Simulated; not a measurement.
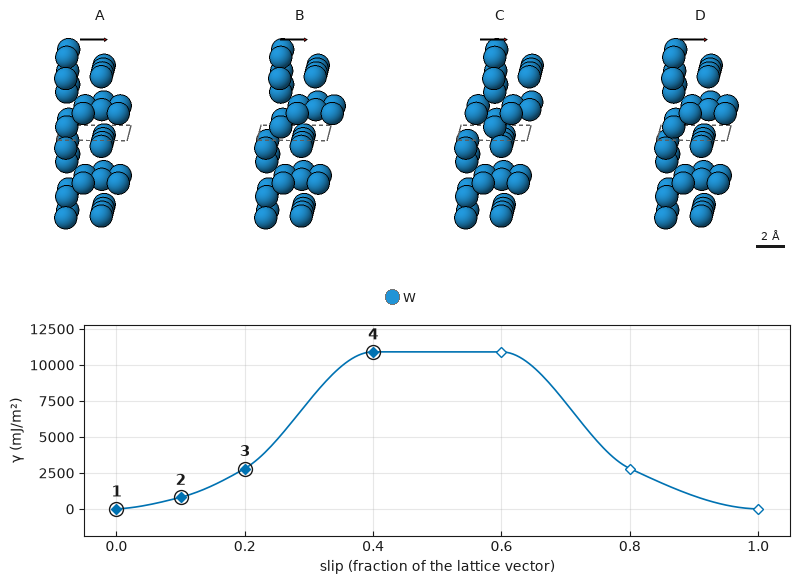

Crystalline W (Pm-3n): the crystal above a cut along the (1 0 0) plane of the conventional cell (between a plane of W below and one of W above, 1.26 Å apart) is slid rigidly by fractions of an in-plane lattice vector 5.03 Å long (a generalised stacking fault). One cut stands in each cell, which starts 10.1 Å high; nothing is relaxed, and the dashed outline marks the cut, the arrow on top the direction of slip. The frames are shuffled; the numbered points of the plot belong to them. Hollow markers are points alike by symmetry, not computed again. A spheres-only model of the layers on both sides of the cut, seen from the side, nearly along the cut plane.

Computed with DFT PBEsol, scalar-relativistic, plane waves, PAW. Settings: plane-wave cutoff 420 eV; k-point mesh 8 × 8 × 4; occupations gaussian; smearing width 0.15 eV; no spin polarisation. Energies (free energies at the smearing named) are counted from the relaxed crystal.

### Which frame belongs to which numbered point?

Point 1 is frame A (the slip 0.00, 0 mJ/m²); 2 is frame D (the slip 0.10, 808 mJ/m²); 3 is frame B (the slip 0.20, 2807 mJ/m²); 4 is frame C (the slip 0.40, 10909 mJ/m²). The curve starts and ends at zero, since a full lattice vector restores the crystal. Its highest computed point is 10909 mJ/m² at slip 0.40 and 0.60. The points are too sparse to place its extrema closely. Relaxation across the fault would lower the values.

Cost: 4 of the runs behind this (PBEsol single point; inputs of 16 atoms) needed 37 s to 2.9 min of wall time each, on 2 threads of Arm Neoverse V1. Launch command: `dft run input.yaml --threads 2 --pin off --max-ram 5120MiB --backend cpu --events-out ev --progress --plain --runs-dir out`. The hosts were shared, so the times are rough. The program was a development build.
